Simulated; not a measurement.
**Run report: Co₂C, geometry relaxation (part 2 of 3)**

Co₂C (Pnnm, 6 atoms in the cell); DFT r2SCAN, scalar-relativistic, plane waves, PAW, spin-polarised; cutoff 500 eV, 4×4×6 k-mesh, Gaussian smearing of 0.1 eV, collinear spins. The structure derives from an entry of the Crystallography Open Database. It belongs to a series of runs on one base structure; here: structure reported for this formula (Pnnm, No. 58).

Geometry of the input (Å; fractional positions):
```
4.3707  0.0000  0.0000
0.0000  4.4465  0.0000
0.0000  0.0000  2.8969
Co 0.7420  0.6530  0.0000
Co 0.2420  0.8470  0.5000
Co 0.2580  0.3470  0.0000
Co 0.7580  0.1530  0.5000
C  0.0000  0.0000  0.0000
C  0.5000  0.5000  0.5000
```

Output, continued:
```
SCF iter   1: F=-21027.953105 eV  HF=-21027.919153 eV  |F-HF|=3.40e-2  |Δ(HF+E_count)|=         —  Δρ=3.90e-3 (↑3.90e-3 ↓2.95e-3)  dr2=1.93e-2  dr2_τ=1.76e-2  dr2_m=2.06e-4  M=2.296 μB ∫|m|=2.834 μB  β_m=1.20  ethr=2.40e-5  ⟨swp⟩=1.0  Hψ=14554  notcnv=0
preconditioner: auto → Kerker (q_TF=auto, 2.879 Å⁻¹)  [metal: Δε(μ)=0.008 eV  Ē_g=8.264 eV  σ=0.100 eV  W_gap=0.05  n_scr=20 (ndim 8)  ℏωp=33.2 eV  f_vac=0.000  D(μ)=4.79/eV (n_scr^D=62)]
spin=Collinear: Kerker preconditioning applied to the charge; magnetization (m = ρ↑ − ρ↓) channel mixes plain (no charge-response kernel on spin).
SCF iter   2: F=-21027.967096 eV  HF=-21027.969305 eV  |F-HF|=2.21e-3  |Δ(HF+E_count)|=   5.02e-2  Δρ=1.30e-3 (↑1.26e-3 ↓1.30e-3)  dr2=3.07e-3  dr2_τ=5.48e-5  dr2_m=7.16e-6  M=2.289 μB ∫|m|=2.828 μB  β_m=1.20  ethr=2.40e-5  ⟨swp⟩=2.0  Hψ=6932  notcnv=0  κ⁻¹=1.0e0(r=1)
SCF iter   3: F=-21027.967989 eV  HF=-21027.968732 eV  |F-HF|=7.43e-4  |Δ(HF+E_count)|=   5.73e-4  Δρ=8.36e-4 (↑7.81e-4 ↓8.36e-4)  dr2=1.51e-3  dr2_τ=1.44e-5  dr2_m=4.50e-6  M=2.288 μB ∫|m|=2.825 μB  β_m=1.20  ethr=4.04e-6  ⟨swp⟩=1.5  Hψ=4513  notcnv=0  κ⁻¹=8.4e-3(r=2)
SCF iter   4: F=-21027.968724 eV  HF=-21027.968708 eV  |F-HF|=1.56e-5  |Δ(HF+E_count)|=   2.42e-5  Δρ=3.95e-4 (↑3.19e-4 ↓3.95e-4)  dr2=2.07e-4  dr2_τ=1.39e-6  dr2_m=1.38e-6  M=2.283 μB ∫|m|=2.816 μB  β_m=1.20  ethr=1.99e-6  ⟨swp⟩=2.0  Hψ=5341  notcnv=0  κ⁻¹=1.9e-3(r=3)
SCF iter   5: F=-21027.968722 eV  HF=-21027.968736 eV  |F-HF|=1.45e-5  |Δ(HF+E_count)|=   2.82e-5  Δρ=3.26e-4 (↑2.68e-4 ↓3.26e-4)  dr2=1.55e-4  dr2_τ=6.38e-7  dr2_m=6.83e-7  M=2.282 μB ∫|m|=2.814 μB  β_m=1.20  ethr=2.72e-7  ⟨swp⟩=1.0  Hψ=3456  notcnv=0  κ⁻¹=7.1e-5(r=4)
SCF iter   6: F=-21027.968755 eV  HF=-21027.968731 eV  |F-HF|=2.35e-5  |Δ(HF+E_count)|=   5.14e-6  Δρ=1.48e-4 (↑1.48e-4 ↓1.35e-4)  dr2=1.78e-5  dr2_τ=2.90e-7  dr2_m=9.71e-8  M=2.278 μB ∫|m|=2.808 μB  β_m=1.20  ethr=2.04e-7  ⟨swp⟩=2.2  Hψ=5245  notcnv=0  κ⁻¹=1.6e-5(r=5)
SCF iter   7: F=-21027.968758 eV  HF=-21027.968743 eV  |F-HF|=1.51e-5  |Δ(HF+E_count)|=   1.18e-5  Δρ=1.14e-4 (↑1.14e-4 ↓1.07e-4)  dr2=8.89e-6  dr2_τ=2.86e-7  dr2_m=1.26e-8  M=2.278 μB ∫|m|=2.808 μB  β_m=1.20  ethr=2.34e-8  ⟨swp⟩=1.7  Hψ=3632  notcnv=0  κ⁻¹=1.1e-5(r=6)
SCF iter   8: F=-21027.968762 eV  HF=-21027.968759 eV  |F-HF|=2.50e-6  |Δ(HF+E_count)|=   1.64e-5  Δρ=4.93e-5 (↑4.93e-5 ↓4.37e-5)  dr2=2.62e-6  dr2_τ=3.46e-8  dr2_m=4.89e-8  M=2.278 μB ∫|m|=2.808 μB  β_m=1.20  ethr=1.17e-8  ⟨swp⟩=2.0  Hψ=6209  notcnv=0  κ⁻¹=8.0e-6(r=7)
SCF iter   9: F=-21027.968762 eV  HF=-21027.968763 eV  |F-HF|=9.23e-7  |Δ(HF+E_count)|=   3.77e-6  Δρ=2.78e-5 (↑2.78e-5 ↓2.65e-5)  dr2=1.23e-6  dr2_τ=1.09e-8  dr2_m=1.67e-9  M=2.278 μB ∫|m|=2.807 μB  β_m=1.20  ethr=3.45e-9  ⟨swp⟩=2.0  Hψ=6210  notcnv=0  κ⁻¹=1.3e-6(r=8)
SCF iter  10: F=-21027.968763 eV  HF=-21027.968763 eV  |F-HF|=7.81e-8  |Δ(HF+E_count)|=   3.75e-7  Δρ=1.13e-5 (↑1.12e-5 ↓1.13e-5)  dr2=1.77e-7  dr2_τ=2.45e-9  dr2_m=1.16e-9  M=2.278 μB ∫|m|=2.807 μB  ethr=7.89e-10  ⟨swp⟩=5.0  Hψ=12788  notcnv=0
SCF 2 converged in 10 iterations: F = -21027.968763 eV  dr2 = 1.77e-7
[... from here on the iterations of each SCF are left out, up to the last one ...]
relax step   2: F+E_penalty+E_count = -21027.96876278 eV  Δ(F+E_penalty+E_count) = -7.332e-2 eV  max|allowed force component| = 1.798e-1 eV/Å  Δτ_max = 0.0011 Å  P = -6.198 GPa  Ω = 55.075 Å³  energy of the carried Pulay correction = +1.250e-3 eV  (10 SCF iters, dr2 threshold 6.00e-7 eV, accepted)
Crystal: 6 atoms, lattice volume = 53.797 Å³
Basis set: ecut = 500 eV, 1397 PW (Γ), exchange–correlation on 128×144×96 points (64 copies of the dense FFT grid, shifted against one another)
preconditioner: auto → Kerker (q_TF=auto, 2.890 Å⁻¹)  [metal: Δε(μ)=0.013 eV  Ē_g=8.459 eV  σ=0.100 eV  W_gap=0.07  n_scr=20 (ndim 8)  ℏωp=33.6 eV  f_vac=0.000  D(μ)=4.68/eV (n_scr^D=62)]
spin=Collinear: Kerker preconditioning applied to the charge; magnetization (m = ρ↑ − ρ↓) channel mixes plain (no charge-response kernel on spin).
SCF 3 converged in 10 iterations: F = -21027.996684 eV  dr2 = 2.72e-7
relax step   3: F+E_penalty+E_count = -21027.99668360 eV  Δ(F+E_penalty+E_count) = -2.792e-2 eV  max|allowed force component| = 3.799e-2 eV/Å  Δτ_max = 0.0077 Å  P = +0.581 GPa  Ω = 53.797 Å³  energy of the carried Pulay correction = +2.586e-3 eV  (10 SCF iters, dr2 threshold 6.00e-7 eV, accepted)
Crystal: 6 atoms, lattice volume = 53.916 Å³
preconditioner: auto → Kerker (q_TF=auto, 2.889 Å⁻¹)  [metal: Δε(μ)=0.003 eV  Ē_g=8.469 eV  σ=0.100 eV  W_gap=0.02  n_scr=20 (ndim 8)  ℏωp=33.5 eV  f_vac=0.000  D(μ)=4.57/eV (n_scr^D=54)]
spin=Collinear: Kerker preconditioning applied to the charge; magnetization (m = ρ↑ − ρ↓) channel mixes plain (no charge-response kernel on spin).
SCF 4 converged in 11 iterations: F = -21027.997187 eV  dr2 = 1.67e-7
relax step   4: F+E_penalty+E_count = -21027.99718663 eV  Δ(F+E_penalty+E_count) = -5.030e-4 eV  max|allowed force component| = 3.633e-2 eV/Å  Δτ_max = 0.0278 Å  P = +0.746 GPa  Ω = 53.916 Å³  energy of the carried Pulay correction = +2.460e-3 eV  (11 SCF iters, dr2 threshold 6.00e-7 eV, accepted)
Crystal: 6 atoms, lattice volume = 53.991 Å³
preconditioner: auto → Kerker (q_TF=auto, 2.888 Å⁻¹)  [metal: Δε(μ)=0.012 eV  Ē_g=8.440 eV  σ=0.100 eV  W_gap=0.07  n_scr=20 (ndim 8)  ℏωp=33.5 eV  f_vac=0.000  D(μ)=4.64/eV (n_scr^D=62)]
spin=Collinear: Kerker preconditioning applied to the charge; magnetization (m = ρ↑ − ρ↓) channel mixes plain (no charge-response kernel on spin).
SCF 5 converged in 8 iterations: F = -21027.998290 eV  dr2 = 3.57e-7
relax step   5: F+E_penalty+E_count = -21027.99828962 eV  Δ(F+E_penalty+E_count) = -1.103e-3 eV  max|allowed force component| = 4.327e-3 eV/Å  Δτ_max = 0.0118 Å  P = -0.010 GPa  Ω = 53.991 Å³  energy of the carried Pulay correction = +2.381e-3 eV  (8 SCF iters, dr2 threshold 6.00e-7 eV, accepted)
Initial wavefunctions: pseudopotential atomic-orbital guess (no wavefunctions were taken with the density)
iter 1 solved again at ethr=9.68e-8 eV; its pass at ethr=3.10e-3 eV (dr2=7.36e-5 eV) is discarded
SCF iter   1: F=-21027.996224 eV  HF=-21027.996224 eV  |F-HF|=2.54e-7  |Δ(HF+E_count)|=         —  Δρ=6.99e-5 (↑6.93e-5 ↓6.99e-5)  dr2=2.06e-6  dr2_τ=1.32e-6  dr2_m=3.42e-8  M=2.237 μB ∫|m|=2.747 μB  β_m=1.20  ethr=9.68e-8  ⟨swp⟩=4.0  Hψ=22635  notcnv=0
preconditioner: auto → Kerker (q_TF=auto, 2.888 Å⁻¹)  [metal: Δε(μ)=0.024 eV  Ē_g=8.445 eV  σ=0.100 eV  W_gap=0.13  n_scr=20 (ndim 8)  ℏωp=33.5 eV  f_vac=0.000  D(μ)=4.66/eV (n_scr^D=62)]
spin=Collinear: Kerker preconditioning applied to the charge; magnetization (m = ρ↑ − ρ↓) channel mixes plain (no charge-response kernel on spin).
SCF iter   2: F=-21027.996232 eV  HF=-21027.996232 eV  |F-HF|=3.42e-7  |Δ(HF+E_count)|=   8.56e-6  Δρ=7.71e-5 (↑7.66e-5 ↓7.71e-5)  dr2=6.18e-6  dr2_τ=3.24e-7  dr2_m=4.04e-9  M=2.237 μB ∫|m|=2.747 μB  β_m=1.20  ethr=2.70e-9  ⟨swp⟩=2.0  Hψ=5852  notcnv=0  κ⁻¹=1.0e0(r=1)
SCF iter   3: F=-21027.996232 eV  HF=-21027.996232 eV  |F-HF|=3.59e-7  |Δ(HF+E_count)|=   3.53e-8  Δρ=7.64e-5 (↑7.59e-5 ↓7.64e-5)  dr2=6.07e-6  dr2_τ=3.19e-7  dr2_m=3.84e-9  M=2.237 μB ∫|m|=2.747 μB  β_m=1.20  ethr=2.70e-9  ⟨swp⟩=1.0  Hψ=3456  notcnv=0  κ⁻¹=9.1e-5(r=2)
SCF iter   4: F=-21027.996233 eV  HF=-21027.996233 eV  |F-HF|=1.55e-7  |Δ(HF+E_count)|=   9.10e-7  Δρ=2.04e-5 (↑2.04e-5 ↓1.95e-5)  dr2=2.70e-7  dr2_τ=5.18e-8  dr2_m=9.00e-9  M=2.237 μB ∫|m|=2.746 μB  β_m=1.20  ethr=2.70e-9  ⟨swp⟩=2.0  Hψ=6074  notcnv=0  κ⁻¹=1.1e-5(r=3)
SCF iter   5: F=-21027.996234 eV  HF=-21027.996233 eV  |F-HF|=1.48e-7  |Δ(HF+E_count)|=   7.89e-8  Δρ=1.73e-5 (↑1.60e-5 ↓1.73e-5)  dr2=2.27e-7  dr2_τ=1.13e-8  dr2_m=1.17e-9  M=2.237 μB ∫|m|=2.746 μB  β_m=1.20  ethr=3.56e-10  ⟨swp⟩=2.0  Hψ=4878  notcnv=0  κ⁻¹=4.6e-6(r=4)
SCF iter   6: F=-21027.996234 eV  HF=-21027.996234 eV  |F-HF|=2.44e-8  |Δ(HF+E_count)|=   2.36e-7  Δρ=8.23e-6 (↑7.34e-6 ↓8.23e-6)  dr2=6.55e-8  dr2_τ=9.03e-10  dr2_m=5.75e-10  M=2.237 μB ∫|m|=2.746 μB  β_m=1.20  ethr=2.99e-10  ⟨swp⟩=2.0  Hψ=6046  notcnv=0  κ⁻¹=3.9e-6(r=5)
SCF iter   7: F=-21027.996234 eV  HF=-21027.996234 eV  |F-HF|=1.47e-8  |Δ(HF+E_count)|=   3.89e-8  Δρ=4.46e-6 (↑3.08e-6 ↓4.46e-6)  dr2=1.16e-8  dr2_τ=2.51e-10  dr2_m=3.81e-10  M=2.237 μB ∫|m|=2.746 μB  β_m=1.20  ethr=8.61e-11  ⟨swp⟩=2.0  Hψ=6163  notcnv=0  κ⁻¹=2.9e-6(r=6)
SCF iter   8: F=-21027.996234 eV  HF=-21027.996234 eV  |F-HF|=1.35e-8  |Δ(HF+E_count)|=   1.42e-8  Δρ=3.60e-6 (↑2.43e-6 ↓3.60e-6)  dr2=5.89e-9  dr2_τ=7.43e-11  dr2_m=2.40e-10  M=2.237 μB ∫|m|=2.746 μB  β_m=1.20  ethr=1.52e-11  ⟨swp⟩=2.0  Hψ=4474  notcnv=0  κ⁻¹=2.8e-6(r=7)
SCF iter   9: F=-21027.996234 eV  HF=-21027.996234 eV  |F-HF|=3.80e-9  |Δ(HF+E_count)|=   2.97e-8  Δρ=2.04e-6 (↑1.51e-6 ↓2.04e-6)  dr2=1.90e-9  dr2_τ=9.04e-11  dr2_m=7.37e-11  M=2.237 μB ∫|m|=2.746 μB  ethr=5.05e-12  ⟨swp⟩=4.5  Hψ=12182  notcnv=0
SCF 6 converged in 9 iterations: F = -21027.996234 eV  dr2 = 1.90e-9
  greatest PAW one-centre occupation: 1.003 electrons in one spin orbital (limit 2), on the Co atom at site 2 (counted from 0), in its partial waves of l = 1
relax step   6: F+E_penalty+E_count = -21027.99623371 eV  Δ(F+E_penalty+E_count) = +2.056e-3 eV  max|allowed force component| = 4.150e-3 eV/Å  Δτ_max = 0.0000 Å  P = -0.061 GPa  Ω = 53.991 Å³  stress off target by 2.09e-1 GPa  SCF on the basis re-selected at this cell (its energy is not comparable with the rows above)  (9 SCF iters)
```

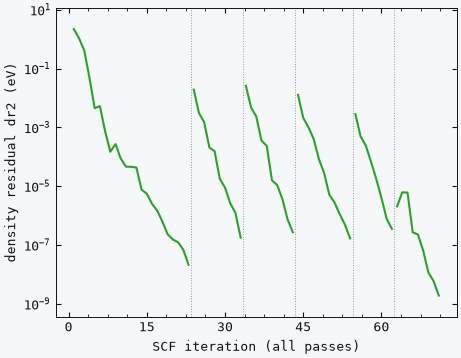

Convergence of the self-consistent field: density residual dr2 against the SCF iteration. The dotted lines part the SCF passes of the relaxation: geometry steps, rejected trials and re-solves on a re-selected basis. The 6 passes take 8 to 23 iterations each, 71 in all.

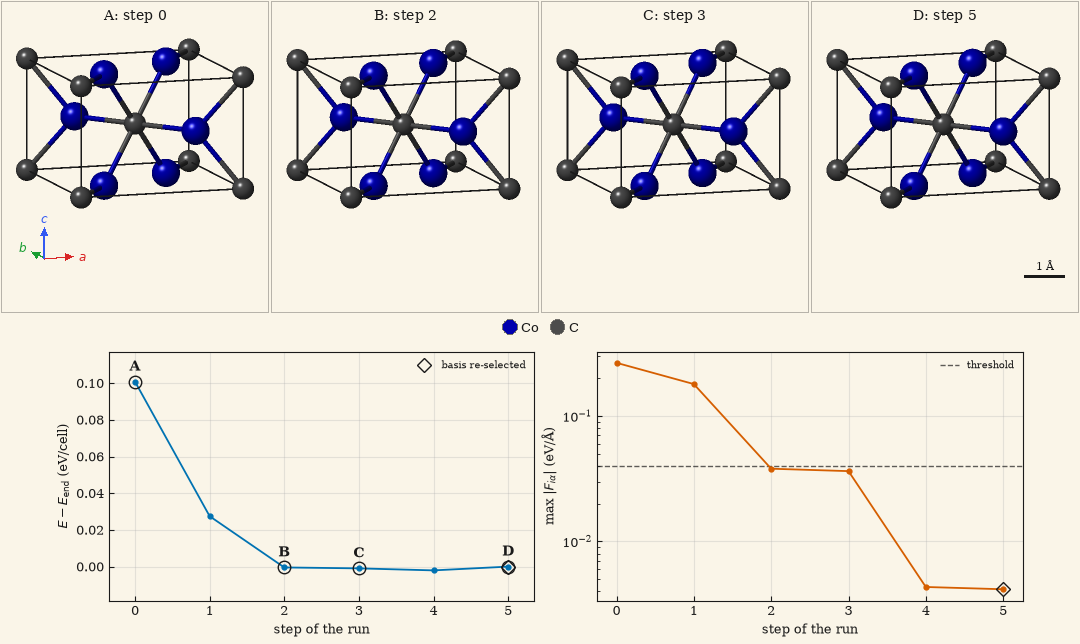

Frames of the relaxation (ball-and-stick view of the cell of the calculation, seen slightly off an axis) above the curves, on which the letters mark them (the first geometry is step 0 here and step 1 in the log).

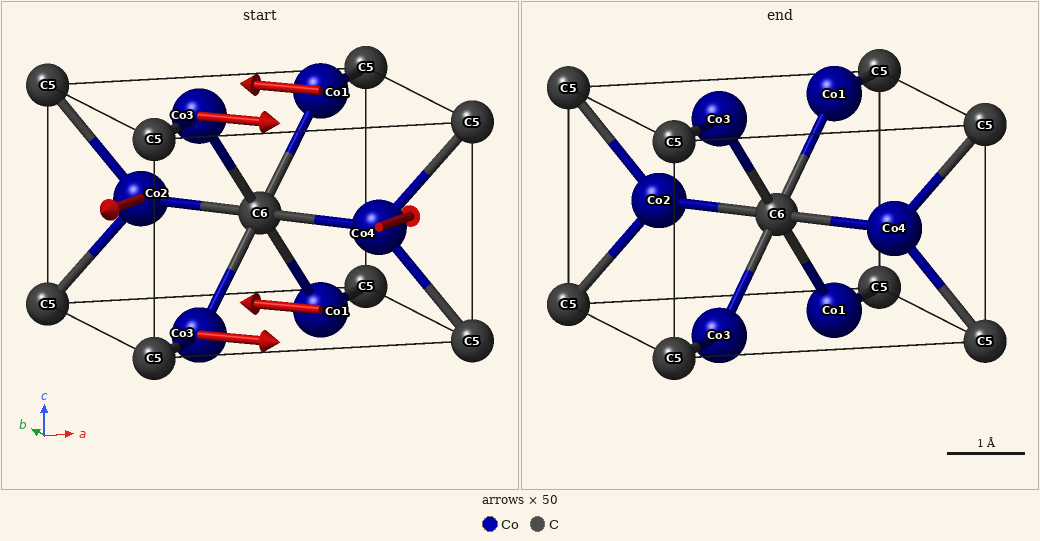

Before (left) and after (right) the relaxation, at one scale (ball-and-stick view of the cell of the calculation, seen slightly off an axis). The red arrows give the displacements (without the part carried along by the change of the cell), magnified 50 times. The energy falls by 0.103 eV per cell of the calculation in 4 geometry steps. The largest force component goes from 0.27 to 0.0042 eV/Å. Pressure: −11.73 GPa at the start and −0.06 GPa at the end. The largest moves relative to the cell, 0.024 Å, are those of Co1, Co2, Co3 and Co4. C stays in place. The drawn cell changes as follows: a 4.371 → 4.270 Å (−2.3 %), b 4.447 → 4.409 Å (−0.8 %), c 2.897 → 2.868 Å (−1.0 %); the volume changes by −4.1 %. Among the contacts that change: Co1–C5 1.911 → 1.881 Å, Co1–C6 1.918 → 1.889 Å. The space group stays Pnnm (No. 58). A last SCF at the same geometry on a re-selected plane-wave basis shifts the energy by +2.1 meV per cell of the calculation. (Atoms are counted from 1 in the order of the input.)

```
basis re-selected at this cell: Δ(F+E_penalty+E_count) = +2.056e-3 eV, ΔP = -0.052 GPa vs the last step (what re-selecting the basis moved, of the pressure what is left beyond the Pulay correction that the steps carried, after the strain that the cell walked since its last selection, with what the two solves' SCF thresholds leave and, on support functions, any second-order correction that the steps lacked; it is no measure of the basis error at this ecutwfc). This SCF's stress stands 2.09e-1 GPa from its target on what of the cell is left free (relax.cell.stress_tol is 4.00e-1 GPa) and its largest allowed force component is 4.15e-3 eV/Å (relax.f_tol is 4.00e-2 eV/Å): within both
SCF converged after 9 iterations
Stability not checked: this state was not tested for a lower state beside it, because the mixer in use, unlike msr1, does not test its closes by its own steps (another_mixer; see scf.mixing.algorithm and scf.lower_state_search)
Magnetization: 2.2371 μB (39.1186 up, 36.8814 down)
Absolute magnetization: 2.7460 μB (∫|ρ↑−ρ↓|, with the PAW one-centre terms)
Spin contamination: 0.0561 ħ² per cell (⟨S²⟩ above its minimum at these occupations)
```

The r2SCAN cell relaxation behind this (6 atoms in its input) took 55 s (wall time) on 4 threads of Intel Xeon Platinum 8375C (Ice Lake), with a peak memory of 0.7 GiB. Command: `dft run input.yaml --threads 4 --pin off --max-ram 10240MiB --backend cpu --events-out ev --progress --plain --runs-dir out`. The host was shared, so the time is rough. The program was a development build.
